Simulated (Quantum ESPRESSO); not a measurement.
# ZnSe (P1) in Quantum ESPRESSO: reference runs

Aim: a first look at ZnSe with PBE, on the cell as given.

Program: Quantum ESPRESSO 7.5. These are calculated values, not measurements. Logs are shortened: lines on timing, memory, paths and dates and some standing lists are left out, and cuts for length are marked.

### 1 The crystal as given

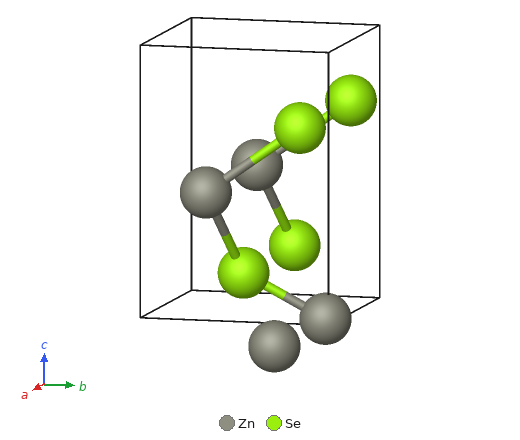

The structure, seen slightly off an axis (zinc grey, selenium green).

### 2 Single point, PBE

Input file pw.in:

```
&CONTROL
  calculation = 'scf'
  prefix = 'pwscf'
  outdir = './tmp'
  pseudo_dir = './pseudo'
  tprnfor = .true.
  tstress = .true.
  disk_io = 'nowf'
/
&SYSTEM
  ibrav = 0
  nat = 4
  ntyp = 2
  ecutwfc = 55
  ecutrho = 440
  nbnd = 36
  occupations = 'smearing'
  smearing = 'fd'
  degauss = 0.00367493
/
&ELECTRONS
  conv_thr = 8d-10
  electron_maxstep = 120
  mixing_beta = 0.5
/
ATOMIC_SPECIES
Zn    65.3800 Zn_pbe_v1.uspp.F.UPF
Se    78.9710 Se_pbe_v1.uspp.F.UPF
CELL_PARAMETERS angstrom
   0.0000000000   -2.8338000000   -2.8338000000
   0.0000000000    2.8338000000   -2.8338000000
   5.6676000000    0.0000000000    0.0000000000
ATOMIC_POSITIONS crystal
Zn     0.4716964200    0.4762003100    0.5202660300
Zn     0.9716964200    0.9762003100    0.0202660300
Se     0.0849107300    0.5713990800    0.1892019200
Se     0.4716964200    0.9762003100    0.7702660300
K_POINTS automatic
7 7 5 0 0 0
```

Potentials or basis: SSSP 1.3 efficiency PBE.

Launch:

```bash
$ OMP_NUM_THREADS=1 pw.x -in pw.in > pw.out
```

pw.out:

```text
This program is part of the open-source Quantum ESPRESSO suite
     for quantum simulation of materials; please cite
[... 6 lines left out ...]
     --------------------
     sticks:   dense  smooth     PW     G-vecs:    dense   smooth      PW
     Sum        2009     997    293                95791    33807    5271

     Using Slab Decomposition

     bravais-lattice index     =            0
     lattice parameter (alat)  =       7.5733  a.u.
     unit-cell volume          =     614.2769 (a.u.)^3
     number of atoms/cell      =            4
     number of atomic types    =            2
     number of electrons       =        52.00
     number of Kohn-Sham states=           36
     kinetic-energy cutoff     =      55.0000  Ry
     charge density cutoff     =     440.0000  Ry
     scf convergence threshold =      8.0E-10
     mixing beta               =       0.5000
     number of iterations used =            8  plain     mixing
     Exchange-correlation= SLA  PW   PBE  PBE
                           (   1   4   3   4   0   0   0)

     celldm(1)=   7.573263  celldm(2)=   0.000000  celldm(3)=   0.000000
     celldm(4)=   0.000000  celldm(5)=   0.000000  celldm(6)=   0.000000

     crystal axes: (cart. coord. in units of alat)
               a(1) = (   0.000000  -0.707107  -0.707107 )
               a(2) = (   0.000000   0.707107  -0.707107 )
               a(3) = (   1.414214   0.000000   0.000000 )

     reciprocal axes: (cart. coord. in units 2 pi/alat)
               b(1) = (  0.000000 -0.707107 -0.707107 )
               b(2) = (  0.000000  0.707107 -0.707107 )
               b(3) = (  0.707107  0.000000  0.000000 )

     PseudoPot. # 1 for Zn read from file:
     Zn_pbe_v1.uspp.F.UPF
     Pseudo is Ultrasoft, Zval = 20.0
     Generated by new atomic code, or converted to UPF format
     Using radial grid of  943 points,  6 beta functions with:
                l(1) =   0
                l(2) =   0
                l(3) =   1
                l(4) =   1
                l(5) =   2
                l(6) =   2
     Q(r) pseudized with  8 coefficients,  rinner =    1.100   1.100   1.100
                                                       1.100   1.100

     PseudoPot. # 2 for Se read from file:
     Se_pbe_v1.uspp.F.UPF
     Pseudo is Ultrasoft + core correction, Zval =  6.0
     Generated by new atomic code, or converted to UPF format
     Using radial grid of  877 points,  6 beta functions with:
                l(1) =   0
                l(2) =   0
                l(3) =   1
                l(4) =   1
                l(5) =   2
                l(6) =   2
     Q(r) pseudized with  8 coefficients,  rinner =    1.300   1.300   1.300
                                                       1.300   1.300

     atomic species   valence    mass     pseudopotential
     Zn               20.00    65.38000     Zn( 1.00)
     Se                6.00    78.97100     Se( 1.00)

     No symmetry found

   Cartesian axes

     site n.     atom                  positions (alat units)
         1        Zn     tau(   1) = (   0.7357673   0.0031847  -0.6702642  )
         2        Zn     tau(   2) = (   0.0286605   0.0031847  -1.3773710  )
         3        Se     tau(   3) = (   0.2675719   0.3439992  -0.4640811  )
         4        Se     tau(   4) = (   1.0893207   0.3567381  -1.0238176  )

     number of k points=   123  Fermi-Dirac smearing, width (Ry)=  0.0037

     Number of k-points >= 100: set verbosity='high' to print them.

     Dense  grid:    95791 G-vectors     FFT dimensions: (  54,  54,  72)

     Smooth grid:    33807 G-vectors     FFT dimensions: (  36,  36,  54)

     Initial potential from superposition of free atoms

     starting charge      51.9996, renormalised to      52.0000
     Starting wfcs are   34 randomized atomic wfcs +    2 random wfcs

     Self-consistent Calculation

     iteration #  1     ecut=    55.00 Ry     beta= 0.50
     Davidson diagonalization with overlap
     ethr =  1.00E-02,  avg # of iterations =  4.8

     Threshold (ethr) on eigenvalues was too large:
     Diagonalizing with lowered threshold

     Davidson diagonalization with overlap
     ethr =  3.94E-04,  avg # of iterations =  1.6

     total energy              =   -1010.29196932 Ry
     estimated scf accuracy    <       0.20305136 Ry

     iteration #  2     ecut=    55.00 Ry     beta= 0.50
     Davidson diagonalization with overlap
     ethr =  3.90E-04,  avg # of iterations =  2.1

     total energy              =   -1010.34213706 Ry
     estimated scf accuracy    <       0.05503670 Ry

     iteration #  3     ecut=    55.00 Ry     beta= 0.50
     Davidson diagonalization with overlap
     ethr =  1.06E-04,  avg # of iterations =  2.3

     total energy              =   -1010.35307270 Ry
     estimated scf accuracy    <       0.00307370 Ry

     iteration #  4     ecut=    55.00 Ry     beta= 0.50
     Davidson diagonalization with overlap
     ethr =  5.91E-06,  avg # of iterations =  5.4

     total energy              =   -1010.35327801 Ry
     estimated scf accuracy    <       0.00045961 Ry

     iteration #  5     ecut=    55.00 Ry     beta= 0.50
     Davidson diagonalization with overlap
     ethr =  8.84E-07,  avg # of iterations =  4.5

     total energy              =   -1010.35333937 Ry
     estimated scf accuracy    <       0.00005112 Ry

     iteration #  6     ecut=    55.00 Ry     beta= 0.50
     Davidson diagonalization with overlap
     ethr =  9.83E-08,  avg # of iterations =  2.9

     total energy              =   -1010.35335539 Ry
     estimated scf accuracy    <       0.00000357 Ry

     iteration #  7     ecut=    55.00 Ry     beta= 0.50
     Davidson diagonalization with overlap
     ethr =  6.86E-09,  avg # of iterations =  2.7

     total energy              =   -1010.35335654 Ry
     estimated scf accuracy    <       0.00000049 Ry

     iteration #  8     ecut=    55.00 Ry     beta= 0.50
     Davidson diagonalization with overlap
     ethr =  9.48E-10,  avg # of iterations =  2.6

     total energy              =   -1010.35335669 Ry
     estimated scf accuracy    <       0.00000004 Ry

     iteration #  9     ecut=    55.00 Ry     beta= 0.50
     Davidson diagonalization with overlap
     ethr =  6.85E-11,  avg # of iterations =  4.2

     total energy              =   -1010.35335670 Ry
     estimated scf accuracy    <          2.5E-09 Ry

     iteration # 10     ecut=    55.00 Ry     beta= 0.50
     Davidson diagonalization with overlap
     ethr =  4.78E-12,  avg # of iterations =  4.4

     End of self-consistent calculation

     Number of k-points >= 100: set verbosity='high' to print the bands.

     the Fermi energy is     7.1426 ev

!    total energy              =   -1010.35335671 Ry
     estimated scf accuracy    <          3.7E-10 Ry
     smearing contrib. (-TS)   =      -0.00000018 Ry
     internal energy E=F+TS    =   -1010.35335652 Ry

     The total energy is F=E-TS. E is the sum of the following terms:
     one-electron contribution =    -945.48475727 Ry
     hartree contribution      =     484.96900262 Ry
     xc contribution           =    -143.99834416 Ry
     ewald contribution        =    -405.83925771 Ry

     convergence has been achieved in  10 iterations

     Forces acting on atoms (cartesian axes, Ry/au):

     atom    1 type  1   force =    -0.01222505   -0.00484578   -0.01004748
     atom    2 type  1   force =    -0.14904515    0.25819199   -0.14429620
     atom    3 type  2   force =     0.21026097   -0.25412009    0.19201295
     atom    4 type  2   force =    -0.04899078    0.00077388   -0.03766927

     Total force =     0.509361     Total SCF correction =     0.000081

     Computing stress (Cartesian axis) and pressure

          total   stress  (Ry/bohr**3)                   (kbar)     P=      109.80
   0.00061921  -0.00067602   0.00049221           91.09      -99.45       72.41
  -0.00067602   0.00117337  -0.00055906          -99.45      172.61      -82.24
   0.00049221  -0.00055906   0.00044662           72.41      -82.24       65.70

=------------------------------------------------------------------------------=
   JOB DONE.
=------------------------------------------------------------------------------=
```

Run time: 2.2 min. Hardware: 1 thread of AMD EPYC 9R45 (Zen 5), shared host; peak memory 0.65 GiB.

Results:

- Free energy: -13746.5577 eV
- Pressure: 11.0 GPa
- Largest force: 9.813 eV/Å
- Band gap on the k mesh: 0.85 eV, direct

Forces in eV/Å, atoms in the order of the input:
```
Zn  -0.314 -0.125 -0.258
Zn  -3.832  6.638 -3.710
Se   5.406 -6.534  4.937
Se  -1.260  0.020 -0.969
```

Caveat: forces of over 1 eV/Å show positions far from the minimum, so gaps and moduli don't describe the material at rest.
